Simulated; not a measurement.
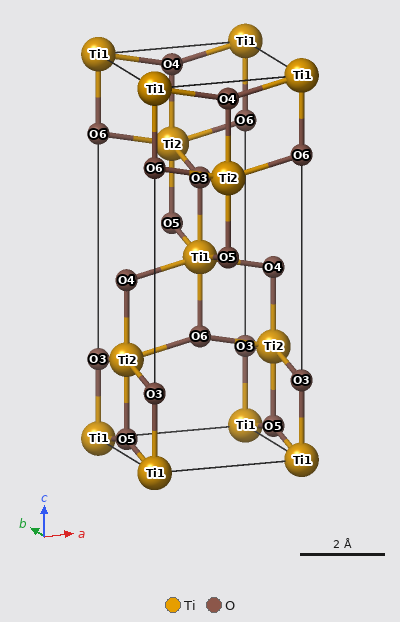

The input geometry (ball-and-stick view of the cell 2 times as large as that of the calculation, set on its symmetry axes, seen slightly off an axis; atoms are numbered from 1 in the order of the input).

## TiO2: band-structure calculation

The run: band-structure calculation of TiO2 (6 atoms in the cell). Method and program: DFT, LDA, all-electron PAW with datasets made for the crystal, scalar-relativistic, no spin polarisation.

The structure derives from an entry of the Crystallography Open Database. It belongs to a series of runs on one base structure; here: datasets made for the crystal in place of LAPW. Figures and captions count atoms from 1; the log counts them from 0 in places.

What the program printed:
```
basis.fft_grid_basis auto: the FFT boxes are laid along the combinations [[1, 0, 1], [0, 1, 1], [0, 0, 1]] of the cell's own vectors, 3.785, 3.785 and 5.458 Å long. The dense box has 27×27×40 points. Along the cell's own vectors, as sized, it would have 40×40×40, 2.19 times as many. Of the 16 symmetry operations that the crystal satisfies within crystal.symmetry.tolerance (time reversal apart; of a slab, those that keep its plane) the dense box along the cell's own vectors carries 16, and the one as laid loses 14 of those. basis.fft_grid_basis: typed keeps the cell's own vectors: state it where this run's energies or levels are differenced outside the engine with another run's, or held beside a run that keeps those vectors.
hamiltonian.pseudopotentials.datasets: crystal makes datasets for this crystal and solves the spheres of its atoms anew in each pass: cutoff 460.0 eV, the density's 1840.0 eV; recipe bf14aeaea03e.33, for an error of 0.50 meV an atom under PBE, 3.0 meV for the cell; an energy difference from a run of another recipe may be off by several times the error for the cell, under r2SCAN by more, where some 0.1 meV an atom stays at smaller errors; O in spheres of 0.900 Å, 6 of its electrons in bands; Ti in spheres of 1.032 Å, 12 of its electrons in bands
Engine: dft, aarch64-unknown-linux-gnu
Pseudopotentials: kind: all_electron
Pseudopotential: Ti, paw, valence charge 12, recommended cutoff 460 eV (normal), crystal/all_electron/lda/scalar/gaussian/Ti, Koelling and Harmon's equation, gaussian nucleus
Pseudopotential: O, paw, valence charge 6, recommended cutoff 460 eV (normal), crystal/all_electron/lda/scalar/gaussian/O, Koelling and Harmon's equation, gaussian nucleus
Functional definition: SPW92
  exchange = slater_x
  correlation = pw_c
Crystal: 6 atoms, lattice volume = 68.150 Å³
Basis set: ecut = 460 eV, 1533 PW (Γ), FFT grids on a1+a3, a2+a3, a3
Bands: 30, of which v1, the nominal top of the filled ones, is band 24 counted from 1 (23 counted from 0)
Symmetry: 16 space group operations
Space group: I41/amd (ITA 141), of the structure as read, at distance tolerance 4.1e-5 Å
k-points: 196 of 2197
Non-local potential: Ti, projectors of the file, l = 0: 2, l = 1: 2, l = 2: 2
Non-local potential: O, projectors of the file, l = 0: 1, l = 1: 2
PAW form: soft (Blöchl's): semilocal exchange-correlation on the pseudo side does not see the compensation charge
PAW one-centre angular grid: Ti, 590 points (default); XC on its mesh's 1855 points in the sphere
PAW one-centre angular grid: O, 110 points (default); XC on its mesh's 1909 points in the sphere
Initial density: superposition of atomic densities (neutral atoms: chi_scale 0, normalization atom)
Initial wavefunctions: pseudopotential atomic-orbital guess
Functional: x = slater, c = lda
iter 1 solved again at ethr=7.77e-2 eV; its pass at ethr=1.00e-1 eV (dr2=3.73e1 eV) is discarded
SCF iter   1: F=—  HF=-54530.850002 eV  |F-HF|=—  |Δ(HF+E_count)|=         —  Δρ=2.37e-1  dr2=3.71e1  ethr=7.77e-2  ⟨swp⟩=2.0  Hψ=27718  notcnv=0
preconditioner: auto → none  [insulator: Δε(μ)=6.093 eV  Ē_g=19.007 eV  σ=0.080 eV  W_gap=1.00  n_scr=14 (ndim 8)  ℏωp=29.8 eV  f_vac=0.000  D(μ)=0.00/eV (n_scr^D=0)  ε∞_Penn≈3.5]
SCF iter   2: F=—  HF=-54535.300583 eV  |F-HF|=—  |Δ(HF+E_count)|=    4.45e0  Δρ=5.14e-1  dr2=1.79e2  ethr=7.74e-2  ⟨swp⟩=4.2  Hψ=18047  notcnv=0  recentre
SCF iter   3: F=—  HF=-54524.578746 eV  |F-HF|=—  |Δ(HF+E_count)|=    1.07e1  Δρ=1.27e-1  dr2=1.19e1  ethr=7.74e-2  ⟨swp⟩=4.1  Hψ=17603  notcnv=0
SCF iter   4: F=—  HF=-54522.132571 eV  |F-HF|=—  |Δ(HF+E_count)|=    2.45e0  Δρ=4.12e-2  dr2=1.22e0  ethr=2.47e-2  ⟨swp⟩=3.0  Hψ=12711  notcnv=0
SCF iter   5: F=—  HF=-54522.035171 eV  |F-HF|=—  |Δ(HF+E_count)|=   9.74e-2  Δρ=3.00e-2  dr2=6.47e-1  ethr=2.54e-3  ⟨swp⟩=4.1  Hψ=17911  notcnv=0
SCF iter   6: F=—  HF=-54521.959012 eV  |F-HF|=—  |Δ(HF+E_count)|=   7.62e-2  Δρ=1.86e-2  dr2=2.61e-1  ethr=1.35e-3  ⟨swp⟩=2.0  Hψ=13446  notcnv=0
SCF iter   7: F=—  HF=-54521.927948 eV  |F-HF|=—  |Δ(HF+E_count)|=   3.11e-2  Δρ=7.36e-3  dr2=3.91e-2  ethr=5.44e-4  ⟨swp⟩=3.0  Hψ=12436  notcnv=0
SCF iter   8: F=—  HF=-54521.923888 eV  |F-HF|=—  |Δ(HF+E_count)|=   4.06e-3  Δρ=5.03e-3  dr2=1.91e-2  ethr=8.16e-5  ⟨swp⟩=2.2  Hψ=10730  notcnv=0
iter 9 solved again at ethr=2.97e-6 eV; its pass at ethr=3.99e-5 eV (dr2=1.43e-3 eV) is discarded
SCF iter   9: F=—  HF=-54521.923181 eV  |F-HF|=—  |Δ(HF+E_count)|=   7.07e-4  Δρ=1.38e-3  dr2=1.37e-3  ethr=2.97e-6  ⟨swp⟩=2.4  Hψ=24233  notcnv=0
SCF iter  10: F=—  HF=-54521.922906 eV  |F-HF|=—  |Δ(HF+E_count)|=   2.75e-4  Δρ=2.78e-4  dr2=5.91e-5  ethr=2.84e-6  ⟨swp⟩=3.0  Hψ=11038  notcnv=0
SCF iter  11: F=—  HF=-54521.922907 eV  |F-HF|=—  |Δ(HF+E_count)|=   1.01e-6  Δρ=4.08e-5  dr2=8.20e-7  ethr=1.23e-7  ⟨swp⟩=4.0  Hψ=13490  notcnv=0
SCF iter  12: F=-54521.922906 eV  HF=-54521.922907 eV  |F-HF|=5.82e-8  |Δ(HF+E_count)|=   1.25e-7  Δρ=1.26e-5  dr2=7.20e-8  ethr=1.71e-9  ⟨swp⟩=3.0  Hψ=11885  notcnv=0
SCF 1 converged in 12 iterations: F = -54521.922909 eV  dr2 = 7.20e-8
  Residual-converged pass: ⟨swp⟩=4.8  Hψ=18117  notcnv=0  max |occ|·‖R‖ = 6.7e-6 eV (tolerance 6.7e-6 eV)  dr2=5.44e-8  dr2_onsite=2.63e-8  max |Δocc| = 2.6e-11
  greatest PAW one-centre occupation: 0.983 electrons in one spin orbital (limit 2), on the Ti atom at site 1 (counted from 0), in its partial waves of l = 0
```

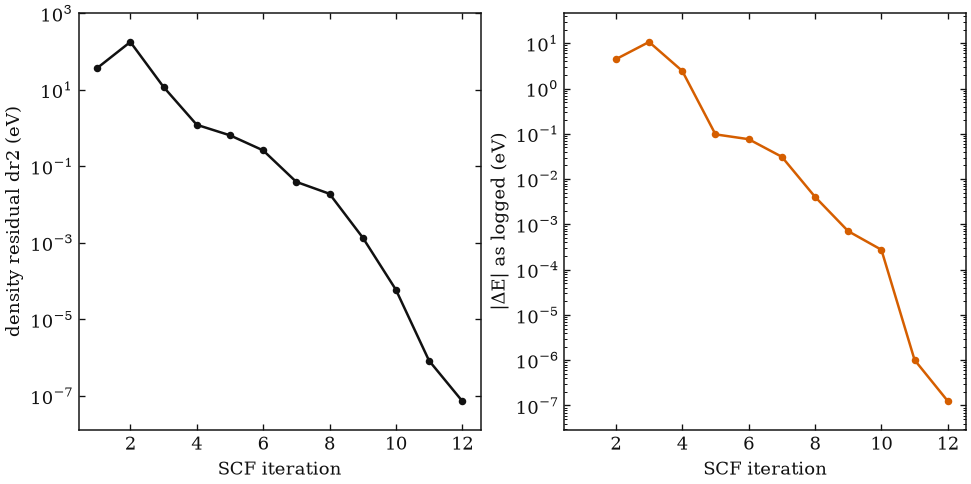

Convergence of the self-consistent field: density residual dr2 and size of the energy change against the SCF iteration. The residual comes down, with one marked jump up, by a factor of about 5, at step 2.

```
NSCF: frozen V_eff on 65 k-points
SCF converged after 12 iterations
Free energy (F): -54521.922909 eV
Harris-Foulkes:  -54521.922909 eV  (|F-HF|=5.82e-8)
Internal energy: -54521.922909 eV  (E = F + TS)
E sigma→0 (E₀):  -54521.922909 eV
Entropy (-TS):   -0.000000 eV (-0.000 meV/atom)
Past the cutoff: the bands carry plane waves up to 1.75 times it, of which those up to 1.5 times it add -0.000170 eV an atom, each by itself; the spheres take 0.000166 eV an atom off the energy for waves past 1.75 times it
By the cutoff:   a pressure is off by up to 0.007 GPa (1.2 times the spheres' own share and the shells' term, over an atom's volume, and 0.004 GPa: a bound that held against runs at twice the plane waves)
Past the cutoffs: a stress includes 0.0014 GPa for waves and charges beyond them, in addition to the slope of what the spheres take
In the spheres:  the bands' charges fall short by 4.6e-7 e at most (sound up to 1e-3)
Fermi energy:    8.298952 eV
--- Per-component energies (eV) ---
  E_band       = -453.833339
  E_kinetic    = 1242.781140
  E_local      = -3294.215226  (includes V_loc(G=0)·N_el)
  E_nonlocal   = -66.965703
  E_hartree    = 1472.705087
  E_xc         = -488.963444
  E_vxc        = -640.335410  (∫ρ·V_xc dr)
  E_paw        = -54525.898034  (= ΣΔE_a)
  E_vpaw       = -5094.482406  (= ΣTr[D̂ρ^β])
  E_ewald      = -3315.339727
  E_smearing   = -0.000000  (= −TS)
  E_closure    = 4453.972999  (closes the sum)
  Σ components = -54521.922909   (vs F -54521.922909, Δ=0.00e0)
  The terms above E_closure are by the made datasets' own strengths, without shells solved beside the bands.
--- Forces (eV/Å), atoms counted from 1 ---
  atom   1  Ti    -0.00000000    -0.00000000    -0.00000000
  atom   2  Ti     0.00000000     0.00000000     0.00000000
  atom   3  O      0.00000000    -0.00000000     0.10909723
  atom   4  O      0.00000000     0.00000000     0.10909723
  atom   5  O     -0.00000000    -0.00000000    -0.10909723
  atom   6  O     -0.00000000     0.00000000    -0.10909723
  max |Σ_I F_I| component: 1.39e-17 eV/Å
--- Stress (GPa, compression-positive) ---
       -6.880877      -0.000000       0.000000
       -0.000000      -6.880877      -0.000000
        0.000000      -0.000000      -3.472708
  P = ⅓ Tr σ = -5.7448 GPa (-57.448 kbar)
--- PAW observables at the nuclei: V_zz in 10²¹ V/m², potentials from the cell's mean, atoms counted from 1 ---
  atom   1  Ti V_zz =    -0.051152   η = 0.0000   by run symmetry: allowed
            electrostatic potential = -2522.373138 V   contact ρ = 56473.172393 e/Å³
  atom   2  Ti V_zz =    -0.051152   η = 0.0000   by run symmetry: allowed
            electrostatic potential = -2522.373138 V   contact ρ = 56473.172393 e/Å³
  atom   3  O  V_zz =    +1.476284   η = 0.2354   by run symmetry: allowed
            electrostatic potential = -620.813445 V   contact ρ = 2125.671262 e/Å³
  atom   4  O  V_zz =    +1.476284   η = 0.2354   by run symmetry: allowed
            electrostatic potential = -620.813445 V   contact ρ = 2125.671262 e/Å³
  atom   5  O  V_zz =    +1.476284   η = 0.2354   by run symmetry: allowed
            electrostatic potential = -620.813445 V   contact ρ = 2125.671262 e/Å³
  atom   6  O  V_zz =    +1.476284   η = 0.2354   by run symmetry: allowed
            electrostatic potential = -620.813445 V   contact ρ = 2125.671262 e/Å³
--- Band table (eV; the first three rows and the last of 196) ---
  k-point 0: bands = ["-48.5064", "-48.4408", "-25.3354", "-25.0712", "-25.0712", "-24.9944", "-24.9944", "-24.9118", "-10.2000", "-9.1140", "-8.9637", "-8.5996", "3.1596", "3.2592", "3.2592", "3.7492", "5.0534", "5.0534", "5.1099", "6.4295", "6.4468", "6.4468", "6.7200", "6.7200", "9.2271", "10.0036", "11.2176"]
  k-point 1: bands = ["-48.5052", "-48.4415", "-25.3345", "-25.0834", "-25.0749", "-25.0007", "-24.9945", "-24.9089", "-10.1413", "-9.0785", "-8.9390", "-8.5829", "3.1324", "3.1478", "3.1960", "3.7496", "4.9348", "5.1261", "5.1846", "6.2958", "6.3220", "6.4073", "6.4416", "6.8048", "9.5076", "10.0443", "10.9359"]
  k-point 2: bands = ["-48.5017", "-48.4435", "-25.3318", "-25.1147", "-25.0849", "-25.0183", "-24.9939", "-24.9042", "-9.9734", "-8.9819", "-8.8688", "-8.5372", "2.8541", "3.0380", "3.1106", "3.7794", "4.6509", "5.1961", "5.2857", "5.7500", "5.9528", "6.0163", "6.5254", "6.9248", "10.0917", "10.0955", "10.5122"]
  k-point 195: bands = ["-48.4741", "-48.4731", "-25.1458", "-25.1307", "-25.0961", "-25.0847", "-24.9688", "-24.9685", "-9.5680", "-9.5335", "-8.8930", "-8.8722", "3.1746", "3.3502", "3.4765", "3.5156", "4.9684", "5.0417", "5.8106", "5.8796", "5.9292", "5.9867", "6.9808", "6.9978", "9.6405", "9.7345", "10.8701"]
```

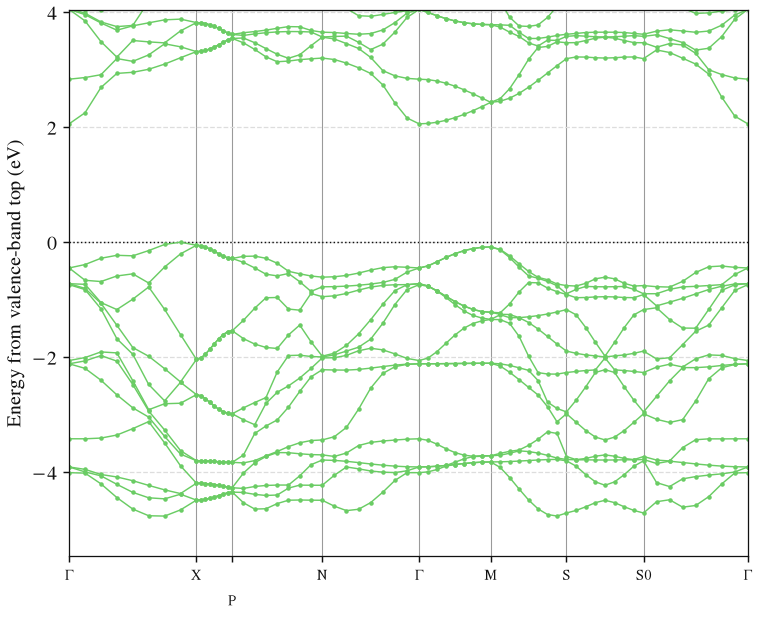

Band structure along Γ–X–P–N–Γ–M–S–S0–Γ, with energies from the valence-band top. There is a gap of 2.06 eV on this path, indirect, from between Γ and X to Γ.

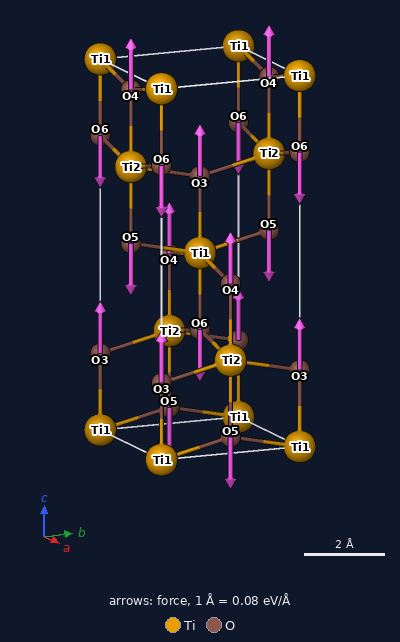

Forces on the atoms as pink arrows (ball-and-stick view of the cell 2 times as large as that of the calculation, set on its symmetry axes, seen slightly off an axis; atoms are numbered from 1 in the order of the input). The largest act on all 4 O atoms (0.11 eV/Å). The geometry is not a stationary point of this energy.

The run was set up as follows.

Input:
```yaml
crystal:
  lattice:
    - [-1.8925, 1.8925, 4.757]
    - [1.8925, -1.8925, 4.757]
    - [1.8925, 1.8925, -4.757]
  atoms:
    - { symbol: Ti, position: [0.0, 0.0, 0.0] }
    - { symbol: Ti, position: [0.75, 0.25, 0.5] }
    - { symbol: O, position: [0.2066, 0.2066, 0.0] }
    - { symbol: O, position: [0.9566, 0.4566, 0.5] }
    - { symbol: O, position: [0.5434, 0.0434, 0.5] }
    - { symbol: O, position: [0.7934, 0.7934, 0.0] }
kpoints:
  mp_grid: { grid: [13, 13, 13] }
  band_path:
    path:
      - [0.0, 0.0, 0.0]
      - [0.0, 0.0, 0.5]
      - [0.25, 0.25, 0.25]
      - [0.0, 0.5, 0.0]
      - [0.0, 0.0, 0.0]
      - [0.5, 0.5, -0.5]
      - [0.289568126, 0.710431874, -0.289568126]
      - [-0.289568126, 0.289568126, 0.289568126]
      - [0.0, 0.0, 0.0]
    npoints: 8
scf:
  occupations: { method: fermi_dirac, width: 0.08 }
hamiltonian:
  xc: lda
  pseudopotentials: { kind: all_electron, datasets: crystal }
output:
  forces: true
  stress: true
  eigenvalues: true
  efg: { contact_densities: true }
```

Run as:
```bash
dft run input.yaml --threads 2 --pin off --max-ram 8192MiB --backend cpu --events-out ev --progress --plain --runs-dir out
```

Summary:

```json
{"quantity": "outcome", "value": "converged"}
{"quantity": "space group (tolerance 0.01 Å)", "value": "I4₁/amd (141)"}
{"quantity": "electrons in bands", "value": "48"}
{"quantity": "free energy", "value": "−54521.9229 eV"}
{"quantity": "Fermi energy", "value": "8.299 eV"}
{"quantity": "pressure", "value": "−5.74 GPa"}
{"quantity": "field gradient V_zz (10²¹ V/m²)", "value": "Ti −0.0512, Ti −0.0512, O 1.48, O 1.48, O 1.48, O 1.48"}
{"quantity": "electronic character", "value": "gap of 2.06 eV"}
{"quantity": "largest force (length of the vector)", "value": "0.109 eV/Å"}
{"quantity": "hardware", "value": "2 threads of Arm Neoverse V1, 24 GiB of memory available, shared host"}
{"quantity": "wall time", "value": "70 s (CPU time 2.3 min)"}
{"quantity": "peak memory", "value": "1.8 GiB"}
```

The cell is under a tension of 5.7 GPa at this level, so it is not at its volume of zero pressure.
